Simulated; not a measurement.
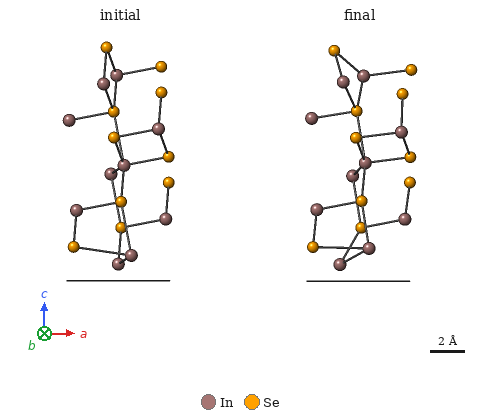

The structure of a slab of composition InSe (cut from the C2/m phase) before (left) and after (right) a relaxation, at one scale.

Style: ball-and-stick. Shown: the cell of the calculation, outlined in the plane, without the vacuum (origin shifted), along the b axis.

Case: (1 1 1) slab, atoms relaxed. The slab is the (1 1 1) face of InSe.

Level of theory: DFT PBE+D3(BJ), scalar-relativistic, plane waves, PAW. (plane-wave cutoff 420 eV; k-point mesh 6 × 6 × 1; occupations gaussian; smearing width 0.05 eV; no spin polarisation; dipole correction; atoms relaxed in a fixed cell; force threshold 0.02 eV/Å; at most 60 steps)

Q: What changed between the two?

A: The run was cut off at its time limit before it had confirmed the relaxation, so the last structure need not be the relaxed one. After 10 geometry steps the energy has fallen by 1.649 eV per cell of the calculation. Largest force component: 0.82 eV/Å at the start, 0.093 eV/Å at the end. The largest move relative to the layer's centre is that of an In atom, 1.11 Å within the plane. Largest moves by element: In 1.11 Å, Se 0.84 Å. The lattice vectors keep their values. Among the contacts that change: Se–Se 3.609 → 2.439 Å, In–Se 3.978 → 3.452 Å, In–Se 3.488 → 2.989 Å, In–In 2.805 → 3.141 Å. Among the angles between lasting bonds that change: In–In–Se 139.6° → 108.4°, Se–In–Se 91.7° → 121.0°, In–In–Se 113.5° → 84.4°.

Cost: the PBE+D3(BJ) relaxation behind this (20 atoms in its input) was stopped at its time limit after 76 min of wall time on 2 threads of Intel Xeon Platinum 8259CL (Skylake/Cascade Lake), with a peak memory of 3.9 GiB. Launch command: `dft run input.yaml --threads 2 --pin off --max-ram 5120MiB --backend cpu --events-out ev --progress --plain --runs-dir out`. The host was shared with other jobs. The program was a development build.
